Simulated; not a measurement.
**Co$_{5}$Si$_{8}$ (slab): density, localisation and related maps**

Input

```
crystal:
  lattice:
    - [3.7565103887, 0.0, 0.0]
    - [0.0, 5.3125079389, 0.0]
    - [0.0, 0.0, 24.6347655831]
  atoms:
    - { symbol: Co, position: [0.5, 0.5, 0.3450408315] }
    - { symbol: Si, position: [0.0, 0.75, 0.3450408315] }
    - { symbol: Si, position: [0.0, 0.25, 0.3450408315] }
    - { symbol: Co, position: [0.0, 0.0, 0.4212849179] }
    - { symbol: Si, position: [0.5, 0.25, 0.4212849179] }
    - { symbol: Si, position: [0.5, 0.75, 0.4212849179] }
    - { symbol: Co, position: [0.5, 0.5, 0.4968790777] }
    - { symbol: Si, position: [0.0, 0.7520074714, 0.4984957436] }
    - { symbol: Si, position: [0.0, 0.2479925286, 0.4984957436] }
    - { symbol: Co, position: [0.0, 0.0, 0.5745077881] }
    - { symbol: Si, position: [0.5, 0.2493189219, 0.5717684362] }
    - { symbol: Si, position: [0.5, 0.7506810781, 0.5717684362] }
    - { symbol: Co, position: [0.0, 0.0, 0.6768022464], spin: 3.0 }
basis:
  ecutwfc: 420
kpoints:
  mp_grid: { grid: [8, 6, 1] }
hamiltonian:
  xc: pbesol
scf:
  occupations: { method: gaussian, width: 0.1 }
output:
  forces: true
  eigenvalues: true
  populations: true
  write_density: true
  write_potential: true
  elf: true
  volumetric_format: npy
magnetization:
  spin_polarized: true
relax:
  adjacent_minimum: "off"
  f_tol: 0.03
  max_steps: 70
  constraints: [{ sites: [0, 1, 2, 3, 4, 5] }]
efield:
  axis: 3
  dipole_correction: true
  ramp_width: 0.04
```

Command:

```sh
dft run input.yaml --threads 2 --pin off --max-ram 5120MiB --backend cpu --events-out ev --progress --plain --runs-dir out
```

The fields are those of the run's last geometry, not of the input's.

Spin-polarised.

These are results of an electronic-structure code, DFT PBEsol, scalar-relativistic, plane waves, PAW, not measurements.

In a PAW calculation such maps are meaningful between the atoms, not at the nuclei.

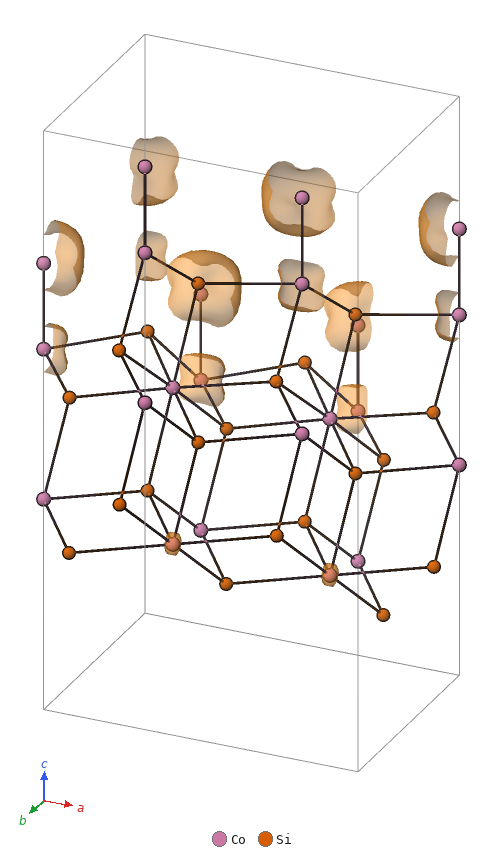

Figure 1. Isosurface of the spin density (up minus down) at +0.1 e/Å³ (orange), seen at an oblique angle. Sticks mark near contacts.

**Describe the spin distribution.**

The largest spin moments sit on Co: +1.9 μB in one cell of 13 atoms, with smaller moments on other sites: Co (up to +0.32 μB): a single local moment. The cell of the calculation (13 atoms) carries 2.5 μB of net spin moment.

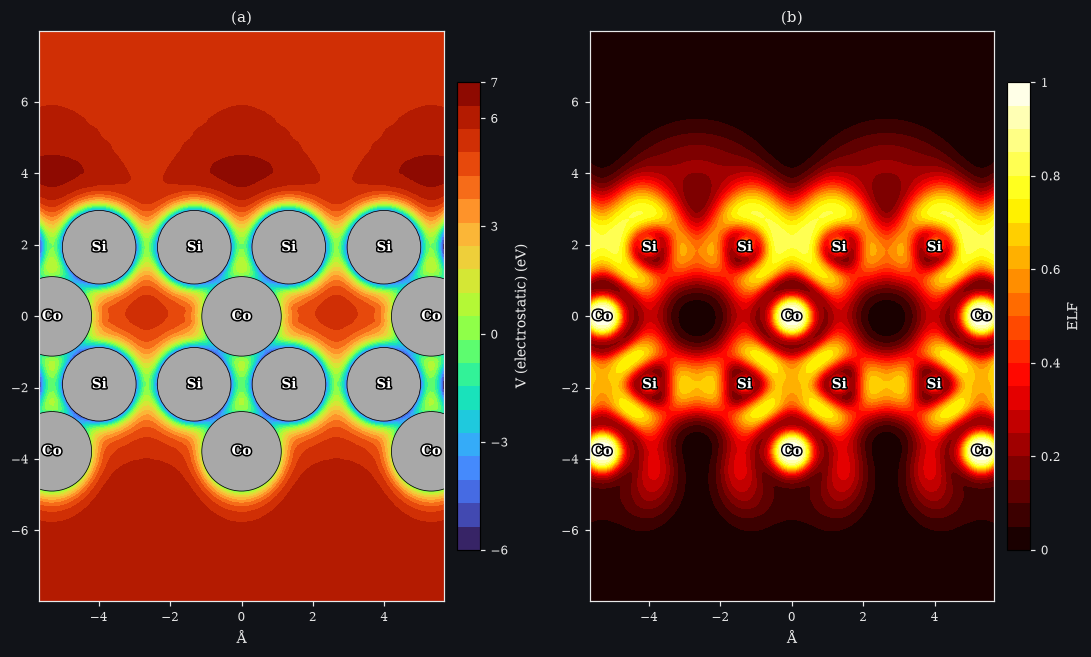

Figure 2. (a) electrostatic potential (local pseudopotential plus Hartree) felt by an electron; (b) ELF on the (100) plane of the calculation cell, a cut from vacuum to vacuum. Grey discs cover the atomic cores in the potential map.

**What do the fields say about this system?**

The plane passes through Co and Si nuclei. Co–Si (2.30 Å): the ELF peaks at about 0.75 between the atoms. Co–Si (2.35 Å): the ELF peaks at about 0.70 in the valence shell of Si, 0.9 Å from its nucleus, and is about 0.50 at the midpoint. The features right at Co lie inside the PAW spheres, where the map follows smoothed inner orbitals and isn't to be read closely.

**Does the calculation make it a metal, or give it a gap?**

It is metallic or semimetallic at this level of theory: no gap opens.

Run time: the PBEsol relaxation behind this (13 atoms in its input) took 16 min of wall time on 2 threads of Arm Neoverse V1, with a peak memory of 1.4 GiB. The host was shared, and the program was a development build.
